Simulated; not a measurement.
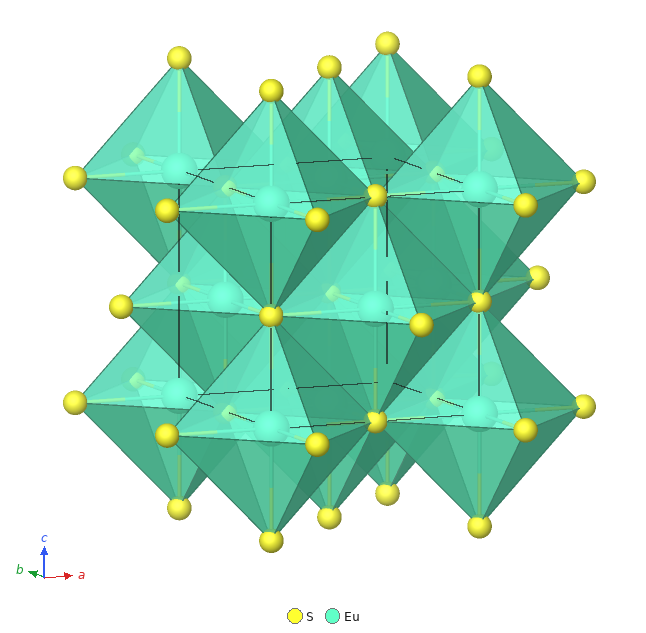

An orthographic polyhedral view of the structure, slightly off an axis. The lines enclose the conventional unit cell; boundary atoms appear with their images. Some atoms of the next cells are drawn as well. Cell: a = 5.91 Å, b = 5.91 Å, c = 5.91 Å, α = 90.00°, β = 90.00°, γ = 90.00°.

Note that this is a structure as deposited in the Crystallography Open Database, scaled to 96.8 % of the listed volume, and that it hasn't been relaxed. The program was used for an electronic-structure calculation on it.

Notes on the structure:

Answer. Formula: EuS. The structure has Fm-3m (No. 225) symmetry and a face-centred cubic lattice. The arrangement is known as rock salt (NaCl type). Cell content 4 Eu, 4 S; Z = 4. The polyhedra are EuS6 octahedra; they share corners and edges. Each S atom is coordinated by six Eu in an octahedral arrangement at about 3.0 Å. The neighbours of Eu are six S in an octahedral arrangement at about 3.0 Å.

The numbers come from an electronic-structure code, DFT, PAW plane waves, PBE+U, using a plane-wave cutoff of 420 eV, k-points about 0.29 Å⁻¹ apart, cold smearing of 0.017 eV, U_eff = 4.31 eV on Eu f, collinear spins.

Which atoms carry magnetic moments in this run, and how do they order?

Answer. The state reached is ferromagnetic. Sizes: Eu 6.8 μB; net moment 14.0 μB in the run's cell of 4 atoms.

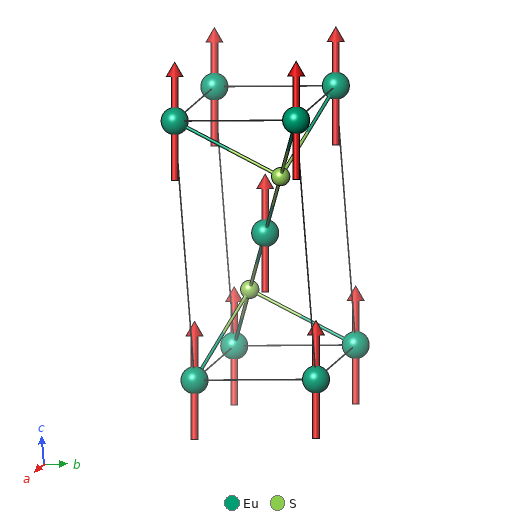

Site moments above 0.25 μB as arrows, small induced ones on non-metal atoms left out (red along the largest or up, blue against, purple across). The run's cell of 4 atoms is drawn in a reduced setting, so axes and origin can differ from the first picture.

Predict the gap.

Answer. A semiconductor at this level, with a gap of 0.13 eV on the k-mesh.

How are the electrons shared out in a Bader analysis?

Answer. Eu +1.40 e; S -1.40 e.

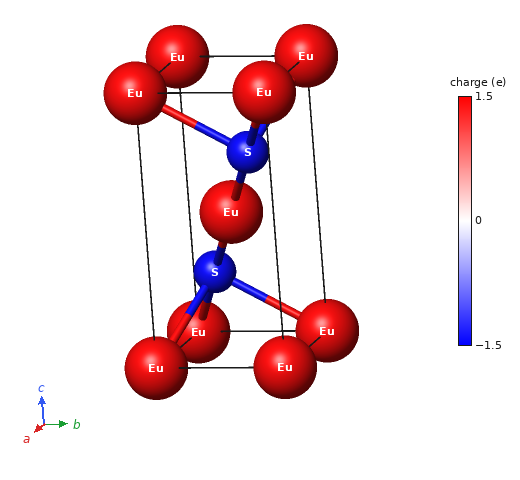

The atoms coloured by those charges. The run's cell of 4 atoms is drawn in a reduced setting, so axes and origin can differ from the first picture.

Is the structure in equilibrium?

Answer. No. All forces vanish to within 0.01 eV/Å. The pressure is 1.6 GPa, so the cell would expand.

Cost: the run behind this (4 atoms in its input) needed 87 s (wall time) on one thread (processor not recorded). The program was a development build.
